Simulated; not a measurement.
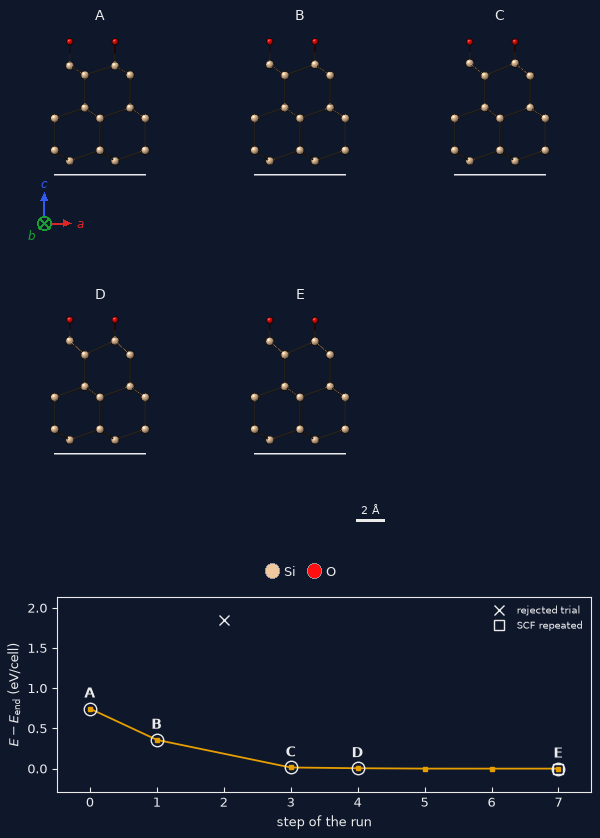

Frames of a constrained relaxation of a slab of composition Si6O (cut from the Fd-3m phase), marked on the history of the run. The picture is a ball-and-stick view of the 2 × 1 repeat of the cell, outlined in the plane, without the vacuum, seen along the b axis.

Case: O put at a top Si site. The slab is the (1 1 1) face of Si with O on it. 3 atoms are held fixed.

All numbers below come from DFT PBEsol, scalar-relativistic, plane waves, PAW.

The input:
```yaml
crystal:
  lattice:
    - [3.8417168278, 0.0, 0.0]
    - [-1.9208584139, 3.327024367, 0.0]
    - [0.0, 0.0, 26.0576844733]
  atoms:
    - { symbol: Si, position: [0.3333333333, 0.6666666667, 0.3261993601] }
    - { symbol: Si, position: [0.0, 0.0, 0.3562936366] }
    - { symbol: Si, position: [0.0, 0.0, 0.4465764664] }
    - { symbol: Si, position: [0.6666666667, 0.3333333333, 0.4759187077] }
    - { symbol: Si, position: [0.6666666667, 0.3333333333, 0.5684832977] }
    - { symbol: Si, position: [0.3333333333, 0.6666666667, 0.5943515468] }
    - { symbol: O, position: [0.3333333333, 0.6666666667, 0.6626615304], spin: 2.0 }
basis:
  ecutwfc: 420
kpoints:
  mp_grid: { grid: [9, 9, 1] }
hamiltonian:
  xc: pbesol
scf:
  occupations: { method: gaussian, width: 0.05 }
output:
  forces: true
  eigenvalues: true
  populations: true
  write_density: true
  write_potential: true
  elf: true
  volumetric_format: npy
magnetization:
  spin_polarized: true
relax:
  adjacent_minimum: "off"
  f_tol: 0.03
  max_steps: 70
  constraints: [{ sites: [0, 1, 2] }]
efield:
  axis: 3
  dipole_correction: true
  ramp_width: 0.04
```

Run as
```bash
dft run input.yaml --threads 1 --pin off --max-ram 2560MiB --backend cpu --events-out ev --progress --plain --runs-dir out
```

What happens along the run?

The atom that moves furthest is Si6 (0.26 Å along the normal (+c)). By element the largest moves are Si 0.26 Å, O 0.03 Å. The cell doesn't change. Near-neighbour distances that change, for instance: Si6–O7 1.780 → 1.553 Å, Si5–Si6 2.318 → 2.425 Å, Si4–Si5 2.412 → 2.337 Å. Bond angles that change, for instance: Si6–Si5–Si6 111.9° → 104.7°, Si5–Si6–O7 106.9° → 113.9°, Si4–Si5–Si6 106.9° → 113.9°. After 5 accepted moves (7 points after the start) the energy has fallen by 0.747 eV per cell of the calculation. Largest force component left free by the constraints: 4.7 eV/Å at the start, 0.0021 eV/Å at the end. The line search rejected the trial step at point 2 of the run, counted from 0. 1 step only repeated the SCF at the same geometry. From step 0 to 1: Si6 moves most (0.09 Å), energy −0.389 eV per cell of the calculation. From step 1 to 3: Si6 moves most (0.10 Å), energy −0.344 eV per cell of the calculation. From step 3 to 4: Si6 moves most (0.10 Å), energy −9.4 meV per cell of the calculation. From step 4 to 7: Si and O atoms move most (0.04 Å), energy −4.8 meV per cell of the calculation.

```json
{"step": "0", "E − E(0), meV/atom": "0.00", "largest force component, eV/Å": "4.6716", "note": ""}
{"step": "1", "E − E(0), meV/atom": "-55.53", "largest force component, eV/Å": "3.8166", "note": ""}
{"step": "2", "E − E(0), meV/atom": "156.70", "largest force component, eV/Å": "20.3770", "note": "rejected"}
{"step": "3", "E − E(0), meV/atom": "-104.64", "largest force component, eV/Å": "0.9229", "note": ""}
{"step": "4", "E − E(0), meV/atom": "-105.99", "largest force component, eV/Å": "0.2420", "note": ""}
{"step": "5", "E − E(0), meV/atom": "-106.64", "largest force component, eV/Å": "0.1165", "note": ""}
{"step": "6", "E − E(0), meV/atom": "-106.68", "largest force component, eV/Å": "0.0021", "note": ""}
{"step": "7", "E − E(0), meV/atom": "-106.68", "largest force component, eV/Å": "0.0021", "note": "same geometry, SCF repeated"}
```

Limits of the set-up: the periodic images lie only 3.8 Å apart, so the values are limited by the cell's size.

Cost: the PBEsol relaxation behind this (7 atoms in its input) took 2.7 min (wall time) on one thread of Intel Xeon 6975P-C (Granite Rapids), with a peak memory of 0.64 GiB. The host was shared, so the time is rough. The program was a development build.
